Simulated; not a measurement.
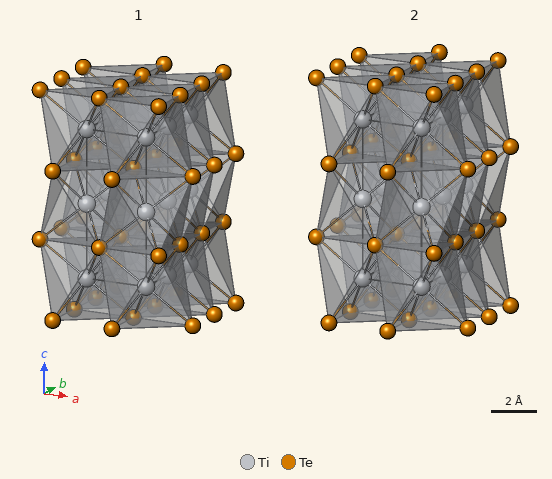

Two geometries of crystalline TiTe (a generated structure, set up in P6_3/mmc), drawn at one scale. One is the start of a relaxation, the other its converged end. The picture is a polyhedral view of the cell of the calculation, repeated 1 × 2 × 1 with one cell outlined, seen slightly off an axis.

The calculation used DFT r2SCAN, scalar-relativistic, plane waves, PAW. (plane-wave cutoff 500 eV; k-point mesh 12 × 12 × 6; occupations gaussian; smearing width 0.1 eV; no spin polarisation; cell and atoms relaxed; force threshold 0.01 eV/Å; at most 60 steps)

Q: Which geometry has the lower energy?

A: Structure 2 is the relaxed one. Case: Se → Te on all its sites, cell and atoms relaxed. After 3 accepted moves (4 points after the start) the energy has fallen by 0.147 eV per cell of the calculation. All forces vanish by symmetry, so only the cell relaxes. Pressure: 6.31 GPa at the start and 0.00 GPa at the end. At 1 point the geometry stayed and the basis and grid were re-selected for the new cell (energy shift of 1.7 meV per cell of the calculation at most each time). The atoms keep their places relative to the cell (all moves are under 0.005 Å). Cell: a = b 3.740 → 3.707 Å (−0.9 %), c 6.738 → 7.173 Å (+6.5 %). Volume +4.6 %. Among the contacts that change: Te–Ti 2.739 → 2.792 Å. Bond angles that change, for instance: Ti–Te–Ti 75.9° → 79.9°, Te–Ti–Te 93.9° → 96.8°, Te–Ti–Te 86.1° → 83.2°. The space group stays P6_3/mmc (No. 194).

The r2SCAN cell relaxation behind this (4 atoms in its input) took 2.2 min (wall time) on one thread of Arm Neoverse V1, with a peak memory of 0.71 GiB. Command: `dft run input.yaml --threads 1 --pin off --max-ram 2560MiB --backend cpu --events-out ev --progress --plain --runs-dir out`. The host was shared, and the program was a development build.
